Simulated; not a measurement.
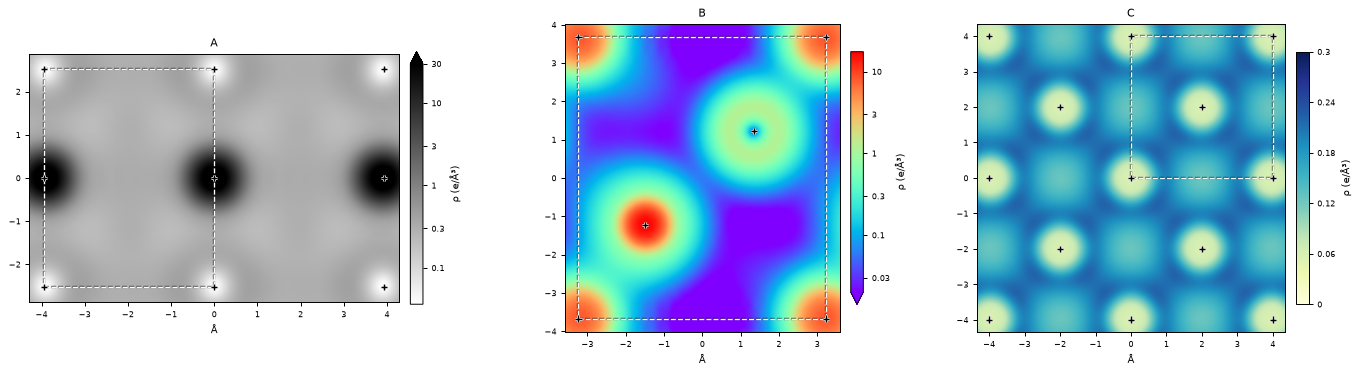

The valence charge density (pseudo) of 3 systems, each on a plane through atoms (crosses mark nuclei in the plane).

Theory: DFT r2SCAN, scalar-relativistic, plane waves, PAW.

System 1: SiNi2, the (100) plane of the conventional cell. Space group P6₃/mmc; changed on purpose from its base cell (volume × 1.06, shape and atoms relaxed); computed pressure about −11 GPa in this cell; computed without spin polarisation.

```
CELL_PARAMETERS angstrom
3.93324 0.00000 0.00000
-1.96662 3.40629 0.00000
0.00000 0.00000 5.05464
ATOMIC_POSITIONS crystal
Si 0.33333 0.66667 0.75000
Si 0.66667 0.33333 0.25000
Ni 0.00000 0.00000 0.00000
Ni 0.00000 0.00000 0.50000
Ni 0.33333 0.66667 0.25000
Ni 0.66667 0.33333 0.75000
```

System 2: Al, the (010) plane of the conventional cell. Space group Fm-3m; a structure from a database of computed crystals, not necessarily the ambient phase; computed without spin polarisation.

```
Al
1.0
     3.99268    0.00000    0.00000
     0.00000    3.99268    0.00000
     0.00000    0.00000    3.99268
Al
4
Direct
  0.00000 0.00000 0.00000
  0.50000 0.50000 0.00000
  0.50000 0.00000 0.50000
  0.00000 0.50000 0.50000
```

System 3: BiTeBr, the (110) plane of the conventional cell. Space group P3m1; a structure from a database of computed crystals, not necessarily the ambient phase; changed on purpose from its base cell (volume × 0.91, shape and atoms relaxed); computed pressure about 2 GPa in this cell.

```
Bi Te Br
1.0
     4.23723    0.00000    0.00000
    -2.11862    3.66955    0.00000
     0.00000    0.00000    6.46632
Bi Te Br
1 1 1
Direct
  0.00000 0.00000 0.00747
  0.33333 0.66667 0.27666
  0.66667 0.33333 0.71587
```

Match each panel to its system.

Answer. Panel A is system 1, SiNi2: the plane holds Si and Ni. Si–Ni (2.53 Å): ρ is about 0.32 e/Å³ halfway. Panel B is system 3, BiTeBr: the plane holds Bi, Te and Br. Bi–Te (3.00 Å): ρ at the midpoint is about 0.33 e/Å³. Panel C is system 2, Al: the plane holds Al. Al–Al (2.82 Å): ρ at the midpoint is about 0.21 e/Å³.

Wall times: r2SCAN cell relaxation, 17 s on one thread; r2SCAN fixed-volume relaxation (2 runs, 3 to 6 atoms), 73 s to 2.3 min each on 1 to 2 threads. They ran on various Arm Neoverse and Intel Xeon processors. Launch command of the longest: `dft run input.yaml --threads 1 --pin off --max-ram 2560MiB --backend cpu --events-out ev --progress --plain --runs-dir out`. Each time covers all that its run computed. The hosts were shared, so the times are rough. The program was a development build.
